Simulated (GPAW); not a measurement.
# Co3W (P6_3/mmc) in GPAW: settings compared

One crystal, Co3W, is run at these levels: PBEsol, LDA; tasks: band structure.

All numbers are computed with GPAW 26.7.0; they aren't measurements. Logs are shortened: lines on timing, memory, paths and dates and some standing lists are left out, and cuts for length are marked. The log counts tension as positive stress, the text compression.

## Step 1: Starting point

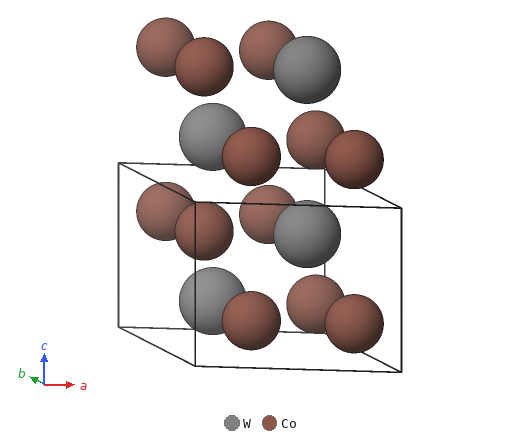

The structure, seen slightly off an axis (tungsten grey, cobalt brown).

## Step 2: Band structure, PBEsol, collinear spin, ferromagnetic start

run.py reads:

```python
from ase import Atoms
from ase.dft.bandgap import bandgap
from ase.io import write
from ase.units import GPa
from gpaw import GPAW, PW, setup_paths

setup_paths.insert(0, '.')

atoms = Atoms(['W', 'W', 'Co', 'Co', 'Co', 'Co', 'Co', 'Co'],
              cell=[[5.12, 0.0, 0.0],
                    [-2.56, 4.4340500674, 0.0],
                    [0.0, 0.0, 4.12]],
              scaled_positions=[[0.6666666667, 0.3333333333, 0.75],
                                [0.3333333333, 0.6666666667, 0.25],
                                [0.6659999999, 0.833, 0.75],
                                [0.833, 0.1670000001, 0.25],
                                [0.1670000001, 0.3340000001, 0.75],
                                [0.3340000001, 0.1670000001, 0.25],
                                [0.1670000001, 0.833, 0.75],
                                [0.833, 0.6659999999, 0.25]],
              pbc=True)
atoms.set_initial_magnetic_moments([0.0, 0.0, 2.0, 2.0, 2.0, 2.0, 2.0, 2.0])

calc = GPAW(mode=PW(600),
            xc='PBEsol',
            kpts={'size': (4, 4, 4), 'gamma': True},
            occupations={'name': 'fermi-dirac', 'width': 0.05},
            nbands=76,
            convergence={'density': 1e-05, 'energy': 1e-05},
            maxiter=150,
            txt='gpaw.txt')
atoms.calc = calc
energy = atoms.get_potential_energy()
forces = atoms.get_forces()
stress = atoms.get_stress()
calc.write('gs.gpw')
write('result.traj', atoms)
print(f'Energy: {energy:.6f} eV')
print('Forces (eV/A):')
print(forces.round(4))
print('Stress (GPa):', (stress / GPa).round(3))
print('Moments:', calc.get_magnetic_moments().round(3))
print('Fermi level:', round(calc.get_fermi_level(), 4), 'eV')
print(f'Gap: {bandgap(calc)[0]:.4f} eV, direct: {bandgap(calc, direct=True)[0]:.4f} eV')

path = atoms.cell.bandpath('GMKGALHA,LM,KH', npoints=60, eps=1e-4)
bs_calc = calc.fixed_density(kpts=path, symmetry='off', nbands=104,
                             convergence={'bands': 'CBM+6.0', 'eigenstates': 1e-6}, txt='bands.txt')
bs = bs_calc.band_structure()
bs.write('bs.json')
print(f'Gap on the path: {bandgap(bs_calc)[0]:.4f} eV')
```

Potentials or basis: PAW data sets generated in the run's folder for this functional, pw.

Run with:

```
gpaw-setup -f PBEsol Co W
OMP_NUM_THREADS=1 python run.py
```

gpaw.txt:

```text
__  _  _
 | _ |_)|_||  |
 |__||  | ||/\| - 26.7.0

Input parameters:
  mode=PW(ecut=600.0),
  convergence={'density': 1e-05, 'energy': 1e-05},
  kpts=MonkhorstPack(size=(4, 4, 4), gamma=True),
  maxiter=150,
  nbands=76,
  occupations=Occupations(name='fermi-dirac', width=0.05),
  xc=XC(name='PBEsol')

Diagonalizing LCAO Hamiltonian
Converting LCAO to pw mode

         Co    Co

          Co     W
           W      Co

             Co    Co

Atoms  # Å, Bohr magnetons
|   | symbol |         x |        y |        z |    initial magnetic moments |
|---|--------|-----------|----------|----------|-----------------------------|
| 0 |      W |  2.560000 | 1.478017 | 3.090000 | ( 0.0000,  0.0000,  0.0000) |
| 1 |      W | -0.000000 | 2.956033 | 1.030000 | ( 0.0000,  0.0000,  0.0000) |
| 2 |     Co |  1.277440 | 3.693564 | 3.090000 | ( 0.0000,  0.0000,  2.0000) |
| 3 |     Co |  3.837440 | 0.740486 | 1.030000 | ( 0.0000,  0.0000,  2.0000) |
| 4 |     Co |  0.000000 | 1.480973 | 3.090000 | ( 0.0000,  0.0000,  2.0000) |
| 5 |     Co |  1.282560 | 0.740486 | 1.030000 | ( 0.0000,  0.0000,  2.0000) |
| 6 |     Co | -1.277440 | 3.693564 | 3.090000 | ( 0.0000,  0.0000,  2.0000) |
| 7 |     Co |  2.560000 | 2.953077 | 1.030000 | ( 0.0000,  0.0000,  2.0000) |

Unit cell  # Å
| periodic |         x |        y |        z |  lengths |     angles |
|----------|-----------|----------|----------|----------|------------|
|      yes |  5.120000 | 0.000000 | 0.000000 | 5.120000 |  90.000000 |
|      yes | -2.560000 | 4.434050 | 0.000000 | 5.120000 |  90.000000 |
|      yes |  0.000000 | 0.000000 | 4.120000 | 4.120000 | 120.000000 |

Number of symmetries: 12
Symmetry operations  # r_c * U_cc + t_c -> r_c
|    | kind |            matrix            |
|----|------|------------------------------|
|  0 |  σ   |  1, 1, 0,  0,-1, 0,  0, 0, 1 |
|  1 |  S6  |  1, 1, 0, -1, 0, 0,  0, 0,-1 |
|  2 |  E   |  1, 0, 0,  0, 1, 0,  0, 0, 1 |
|  3 |  C2  |  1, 0, 0, -1,-1, 0,  0, 0,-1 |
|  4 |  C2  |  0, 1, 0,  1, 0, 0,  0, 0,-1 |
|  5 |  C3  |  0, 1, 0, -1,-1, 0,  0, 0, 1 |
|  6 |  S6  |  0,-1, 0,  1, 1, 0,  0, 0,-1 |
|  7 |  σ   |  0,-1, 0, -1, 0, 0,  0, 0, 1 |
|  8 |  σ   | -1, 0, 0,  1, 1, 0,  0, 0, 1 |
|  9 |  i   | -1, 0, 0,  0,-1, 0,  0, 0,-1 |
| 10 |  C3  | -1,-1, 0,  1, 0, 0,  0, 0, 1 |
| 11 |  C2  | -1,-1, 0,  0, 1, 0,  0, 0,-1 |

BZ-sampling:
  Number of BZ points: 64
  Number of IBZ points: 13

  Monkhorst-Pack size: [4, 4, 4]
  Monkhorst-Pack shift: [0.125, 0.125, 0.125]

K-points  # in reciprocal-cell coordinates
|     |                                coordinates |     weight |
|-----|--------------------------------------------|------------|
|   0 | (  0.00000000,   0.00000000,   0.00000000) | 0.01562500 |
|   1 | (  0.00000000,   0.00000000,   0.25000000) | 0.03125000 |
|   2 | (  0.00000000,   0.00000000,   0.50000000) | 0.01562500 |
|   3 | (  0.25000000,   0.00000000,  -0.25000000) | 0.09375000 |
|   4 | (  0.25000000,   0.00000000,   0.00000000) | 0.09375000 |
|   5 | (  0.25000000,   0.00000000,   0.25000000) | 0.09375000 |
|   6 | (  0.25000000,   0.00000000,   0.50000000) | 0.09375000 |
|   7 | (  0.50000000,   0.25000000,   0.00000000) | 0.09375000 |
|   8 | (  0.50000000,   0.25000000,   0.25000000) | 0.18750000 |
|   9 | (  0.50000000,   0.25000000,   0.50000000) | 0.09375000 |
| ... |                                            |            |
|  12 | (  0.50000000,   0.50000000,   0.50000000) | 0.04687500 |

Plane wave coefficients: 3148
Cutoff: 600.0 eV

Spin-components: 2 (collinear spins)
Bands:           76
Projectors:      48
Spin-degeneracy: 1
Datatype:        complex128

Parallelization:
  kpt:    1
  domain: 1
  band:   1

Density:
  Valence electrons: 82.0
  Components: 2
  Grid points: [30 30 24]
  Charge: 0.0  # |e|

Potential:
  Grid points: [30 30 24]

species:
  W:
    name:    Tungsten
    Z:       74.0
    valence: 14
    core:    60
    charge:  0.0  # [|e|]
    compensation charges:
      type: gauss
      rc: 0.40  # [Å]
      lmax: 2
    cutoffs:
      filter: 2.36  # [Å]
      core: 3.02  # [Å]
    projectors
    | kind |    occ | energy [eV] | rcut [Å] |
    |------|--------|-------------|----------|
    |   5s |  2.000 |     -78.864 |    1.344 |
    |   6s |  2.000 |      -5.730 |    1.344 |
    |   5p |  6.000 |     -43.252 |    1.355 |
    |   6p |  0.000 |      -1.338 |    1.355 |
    |   5d |  4.000 |      -4.526 |    1.228 |
    |    d |        |      22.686 |    1.228 |

    Using partial waves for W as LCAO basis

  Co:
    name:    Cobalt
    Z:       27.0
    valence: 9
    core:    18
    charge:  0.0  # [|e|]
    compensation charges:
      type: gauss
      rc: 0.32  # [Å]
      lmax: 2
    cutoffs:
      filter: 1.87  # [Å]
      core: 2.55  # [Å]
    projectors
    | kind |    occ | energy [eV] | rcut [Å] |
    |------|--------|-------------|----------|
    |   4s |  2.000 |      -5.488 |    1.005 |
    |   4p |  0.000 |      -1.248 |    1.058 |
    |   3d |  7.000 |      -8.230 |    1.005 |
    |    s |        |      21.723 |    1.005 |
    |    p |        |      25.963 |    1.058 |
    |    d |        |      18.981 |    1.005 |

    Using partial waves for Co as LCAO basis

Reference energy: -1104498.705298  # eV

eigensolver:
  PPCG
  Converge bands: occupied
  niter=2

density mixing:
  MSR1-Mixer
  Pratt-step length: 0.05
  Maximum mixing coefficient: 0.75
  Old densities: 10
  SVD Regularization: 0.005
  Good broyden scale: 1.0
  Trust region scale: 1.0
  Backstep threshold: 4.0
  History deletion threshold: 6.0
  Fourier metric: weight=20.0, sigma=0.015

occupation numbers:
  Fermi-Dirac:
    width: 0.0500  # eV

poisson solver:
  ecut: 4800.0  # eV

xc functional:
  name: PBEsol with 2 nearest neighbor stencil

convergence criteria:
- Maximum integral of absolute [dens]ity change: 1e-05 electrons / valence electron
- Maximum [total energy] change in last 3 cyles: 1e-05 eV / valence electron
- Maximum integral of absolute [eigenst]ate change: 4e-08 eV^2 / valence electron
maximum number of iterations: 150

SCF iterations
|iter     | |      energy | eigst |  dens |  magmom |
|---------|-|-------------|-------|-------|---------|
|iter:   1| |  -79.484923 | +0.44 |       | +12.0164|
|iter:   2| |  -79.030335 | -1.44 | -0.80 | +11.6314|
|iter:   3| |  -78.637345 | -1.61 | -0.88 |  +9.7171|
|iter:   4| |  -79.018323 | -1.81 | -0.99 |  +6.7244|
|iter:   5| |  -79.340162 | -2.22 | -1.23 |  +3.5080|
|iter:   6| |  -79.462228 | -2.66 | -1.70 |  +0.9582|
|iter:   7| |  -79.492246 | -3.43 | -1.73 |  +1.7985|
|iter:   8| |  -79.498940 | -3.82 | -2.23 |  +1.7649|
|iter:   9| |  -79.498878 | -4.48 | -2.63 |  +1.7278|
|iter:  10| |  -79.498426c| -5.09 | -2.98 |  +1.7232|
|iter:  11| |  -79.498196c| -5.82 | -3.46 |  +1.7167|
|iter:  12| |  -79.498038c| -6.39 | -3.82 |  +1.7123|
|iter:  13| |  -79.498010c| -7.22 | -4.15 |  +1.7083|
|iter:  14| |  -79.497990c| -7.64c| -4.61 |  +1.7074|
|iter:  15| |  -79.497989c| -8.11c| -5.14c|  +1.7071|

Converged in 15 steps
Energy contributions relative to reference atoms: (reference = -1104498.705298)

Energy contributions:
  Kinetic:          30.910894
  Coulomb:         -29.275819
  Zero:             -0.230329
  External:          0.000000
  Xc:              -80.879979
  Entropy:          -0.045514
  Spinorbit:         0.000000
  ----------------------------
  Free energy:     -79.520746
  Extrapolated:    -79.497989

dipole moment: (-0.000001, -0.000002, -0.000002)  # |e|*Ang

Total magnetic moment: (0.000000, 0.000000, 1.707129)

Local magnetic moments
|        x |        y |         z |
|----------|----------|-----------|
| 0.000000 | 0.000000 | -0.143063 |  # W    0
| 0.000000 | 0.000000 | -0.143063 |  # W    1
| 0.000000 | 0.000000 |  0.363937 |  # Co   2
| 0.000000 | 0.000000 |  0.363937 |  # Co   3
| 0.000000 | 0.000000 |  0.363937 |  # Co   4
| 0.000000 | 0.000000 |  0.363937 |  # Co   5
| 0.000000 | 0.000000 |  0.363937 |  # Co   6
| 0.000000 | 0.000000 |  0.363937 |  # Co   7

Fermi level: 12.182
Eigenvalues  # (at kpt = [0.000, 0.000, 0.000])
| band index |      eig [eV] | occ [0-1] |      eig [eV] | occ [0-1] |
|------------|---------------|-----------|---------------|-----------|
|          0 |       -61.779 |     1.000 |       -61.845 |     1.000 |
|        ... |               |           |               |           |
|         31 |        10.676 |     1.000 |        10.989 |     1.000 |
|         32 |        10.676 |     1.000 |        10.989 |     1.000 |
|         33 |        10.709 |     1.000 |        11.005 |     1.000 |
|         34 |        10.709 |     1.000 |        11.005 |     1.000 |
|         35 |        11.098 |     1.000 |        11.348 |     1.000 |
|         36 |        11.120 |     1.000 |        11.419 |     1.000 |
[... 8 lines left out ...]
|         45 |        13.442 |     0.000 |        13.634 |     0.000 |
|         46 |        13.496 |     0.000 |        13.750 |     0.000 |
|        ... |               |           |               |           |
|         75 |        33.110 |     0.000 |        33.775 |     0.000 |

No gap
No difference between direct/indirect transitions

Forces  # eV/Ang
|        x |        y |        z |
|----------|----------|----------|
| -0.00000 |  0.00000 |  0.00000 |  # W    0
|  0.00000 |  0.00000 | -0.00000 |  # W    1
|  0.61389 |  0.35443 |  0.00000 |  # Co   2
|  0.61389 | -0.35443 | -0.00000 |  # Co   3
| -0.00000 | -0.70886 |  0.00000 |  # Co   4
| -0.61389 | -0.35443 | -0.00000 |  # Co   5
| -0.61389 |  0.35443 |  0.00000 |  # Co   6
|  0.00000 |  0.70886 | -0.00000 |  # Co   7

Stress tensor  # eV/Ang^3
|        x |         y |         z |
|----------|-----------|-----------|
| 0.069786 |  0.000000 |  0.000000 |
| 0.000000 |  0.069786 | -0.000000 |
| 0.000000 | -0.000000 |  0.083243 |

# Writing to gs.gpw (mode='')
```

Run time: 12 min. Hardware: 1 thread of Arm Neoverse V2, shared host; peak memory 1.1 GiB.

Results:

* Free energy: -79.5207 eV
* Pressure: -11.9 GPa
* Largest force: 0.709 eV/Å
* Band gap along the path: none (metal or under the smearing width)
* Net moment: 1.71 μB per cell
* Site moments: W -0.14; Co +0.36 μB

Forces on the atoms (eV/Å):
```
W    0.000  0.000  0.000
W    0.000  0.000  0.000
Co   0.614  0.354  0.000
Co   0.614 -0.354  0.000
Co   0.000 -0.709  0.000
Co  -0.614 -0.354  0.000
Co  -0.614  0.354  0.000
Co   0.000  0.709  0.000
```

Levels at the corners of the path, in eV from the Fermi level:
Spin up:
| point | band 40 | band 41 | band 42 | band 43 | band 44 | band 45 |
| --- | --- | --- | --- | --- | --- | --- |
| Γ | -0.05 | 0.01 | 0.20 | 1.06 | 1.06 | 1.26 |
| M | -0.79 | -0.25 | -0.17 | 0.08 | 0.44 | 0.53 |
| K | -0.66 | -0.66 | -0.19 | 0.46 | 0.46 | 0.47 |
| Γ | -0.05 | 0.01 | 0.20 | 1.06 | 1.06 | 1.26 |
| A | -0.05 | 0.65 | 0.65 | 0.65 | 0.65 | 0.68 |
| L | -0.88 | -0.33 | -0.33 | 0.31 | 0.31 | 0.65 |
| H | -0.85 | -0.26 | -0.26 | 0.31 | 0.31 | 0.85 |
| A | -0.05 | 0.65 | 0.65 | 0.65 | 0.65 | 0.68 |
| L | -0.88 | -0.33 | -0.33 | 0.31 | 0.31 | 0.65 |
| M | -0.79 | -0.25 | -0.17 | 0.08 | 0.44 | 0.53 |
| K | -0.66 | -0.66 | -0.19 | 0.46 | 0.46 | 0.47 |
| H | -0.85 | -0.26 | -0.26 | 0.31 | 0.31 | 0.85 |
Spin down:
```csv
point,band 36,band 37,band 38,band 39,band 40,band 41,band 42,band 43,band 44,band 45
Γ,-0.83,-0.76,-0.76,0.17,0.33,0.45,0.48,1.40,1.40,1.45
M,-1.07,-0.76,-0.73,-0.58,-0.39,0.17,0.24,0.32,0.64,0.78
K,-0.84,-0.73,-0.71,-0.71,-0.21,-0.21,0.29,0.73,0.73,0.73
Γ,-0.83,-0.76,-0.76,0.17,0.33,0.45,0.48,1.40,1.40,1.45
A,-0.18,-0.18,-0.18,0.42,0.42,0.68,0.68,0.82,0.82,0.82
L,-1.01,-0.73,-0.73,-0.68,-0.68,0.12,0.12,0.69,0.69,0.89
H,-0.84,-0.84,-0.84,-0.63,-0.63,0.22,0.22,0.71,0.71,1.05
A,-0.18,-0.18,-0.18,0.42,0.42,0.68,0.68,0.82,0.82,0.82
L,-1.01,-0.73,-0.73,-0.68,-0.68,0.12,0.12,0.69,0.69,0.89
M,-1.07,-0.76,-0.73,-0.58,-0.39,0.17,0.24,0.32,0.64,0.78
K,-0.84,-0.73,-0.71,-0.71,-0.21,-0.21,0.29,0.73,0.73,0.73
H,-0.84,-0.84,-0.84,-0.63,-0.63,0.22,0.22,0.71,0.71,1.05
```

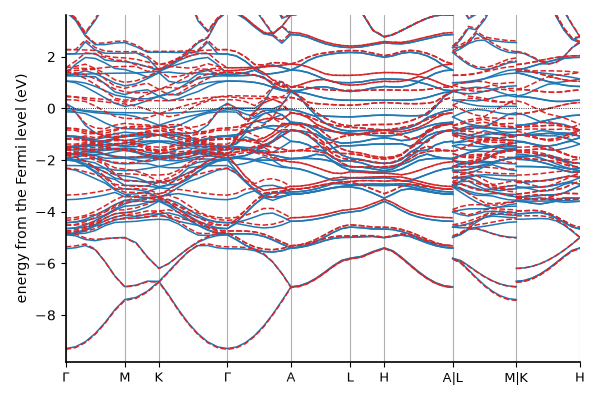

Bands along the path; spin up solid blue, spin down dashed red. Deeper bands lie below the picture.

Caveat: the k mesh is coarse (spacing up to 0.38 Å⁻¹), so the values aren't converged; spin-orbit coupling is left out, which moves the levels of the heavy elements.

## Step 3: Band structure, LDA, collinear spin, ferromagnetic start

run.py: that of step 2 with these lines changed.

```diff
@@ -4,5 +4,3 @@
 from ase.units import GPa
-from gpaw import GPAW, PW, setup_paths
-
-setup_paths.insert(0, '.')
+from gpaw import GPAW, PW
 
@@ -24,3 +22,3 @@
 calc = GPAW(mode=PW(600),
-            xc='PBEsol',
+            xc='LDA',
             kpts={'size': (4, 4, 4), 'gamma': True},
```

Potentials or basis: the program's PAW data sets (release 1.2.1) made for this functional, pw.

Run with:

```
OMP_NUM_THREADS=1 python run.py
```

Wall time 14 min (1 thread of Arm Neoverse V2, shared host); peak memory 1.1 GiB.

The run converged. Its results:

```yaml
Free_energy: -83.3120 eV
Pressure: -20.0 GPa
Largest_force: 0.666 eV/Å
Band_gap_along_the_path: none (metal or under the smearing width)
Net_moment: 0.94 μB per cell
Site_moments: W -0.07; Co +0.19 μB
```

Forces in eV/Å, atoms in the order of the input:
```
W    0.000  0.000  0.000
W    0.000  0.000  0.000
Co   0.577  0.333  0.000
Co   0.577 -0.333  0.000
Co   0.000 -0.666  0.000
Co  -0.577 -0.333  0.000
Co  -0.577  0.333  0.000
Co   0.000  0.666  0.000
```

Stress tensor (GPa, compression positive):
```
-19.10   0.00   0.00
  0.00 -19.10   0.00
  0.00   0.00 -21.87
```

Levels at the corners of the path, in eV from the Fermi level:
Spin up:
```tsv
point	band 39	band 40	band 41	band 42	band 43	band 44	band 45	band 46
Γ	0.00	0.08	0.14	0.29	1.17	1.17	1.35	1.35
M	-0.83	-0.69	-0.13	-0.05	0.12	0.50	0.60	0.90
K	-0.95	-0.54	-0.53	-0.07	0.54	0.54	0.55	1.42
Γ	0.00	0.08	0.14	0.29	1.17	1.17	1.35	1.35
A	0.09	0.09	0.72	0.72	0.72	0.72	0.75	0.75
L	-0.82	-0.82	-0.21	-0.21	0.42	0.42	0.72	0.72
H	-0.79	-0.79	-0.14	-0.14	0.43	0.43	0.91	0.91
A	0.09	0.09	0.72	0.72	0.72	0.72	0.75	0.75
L	-0.82	-0.82	-0.21	-0.21	0.42	0.42	0.72	0.72
M	-0.83	-0.69	-0.13	-0.05	0.12	0.50	0.60	0.90
K	-0.95	-0.54	-0.53	-0.07	0.54	0.54	0.55	1.42
H	-0.79	-0.79	-0.14	-0.14	0.43	0.43	0.91	0.91
```
Spin down:
```csv
point,band 37,band 38,band 39,band 40,band 41,band 42,band 43,band 44
Γ,-0.82,-0.82,0.21,0.29,0.32,0.36,1.33,1.33
M,-0.82,-0.80,-0.65,-0.50,0.07,0.19,0.21,0.59
K,-0.80,-0.78,-0.78,-0.32,-0.32,0.17,0.67,0.67
Γ,-0.82,-0.82,0.21,0.29,0.32,0.36,1.33,1.33
A,-0.24,-0.24,0.30,0.30,0.76,0.76,0.81,0.81
L,-0.77,-0.77,-0.70,-0.70,0.01,0.01,0.61,0.61
H,-0.87,-0.87,-0.66,-0.66,0.11,0.11,0.62,0.62
A,-0.24,-0.24,0.30,0.30,0.76,0.76,0.81,0.81
L,-0.77,-0.77,-0.70,-0.70,0.01,0.01,0.61,0.61
M,-0.82,-0.80,-0.65,-0.50,0.07,0.19,0.21,0.59
K,-0.80,-0.78,-0.78,-0.32,-0.32,0.17,0.67,0.67
H,-0.87,-0.87,-0.66,-0.66,0.11,0.11,0.62,0.62
```

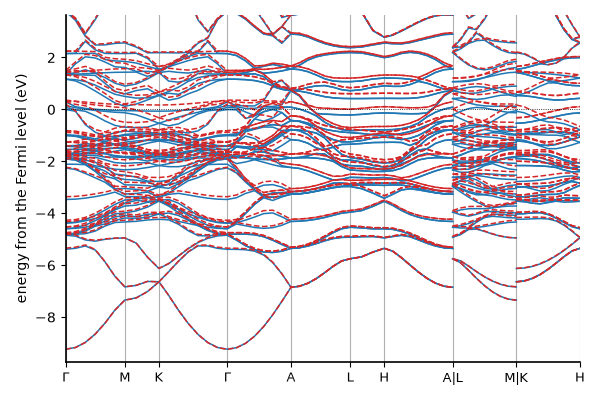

Bands along the path; spin up solid blue, spin down dashed red. Deeper bands lie below the picture.

Caveat: the k mesh is coarse (spacing up to 0.38 Å⁻¹), so the values aren't converged; spin-orbit coupling is left out, which moves the levels of the heavy elements.
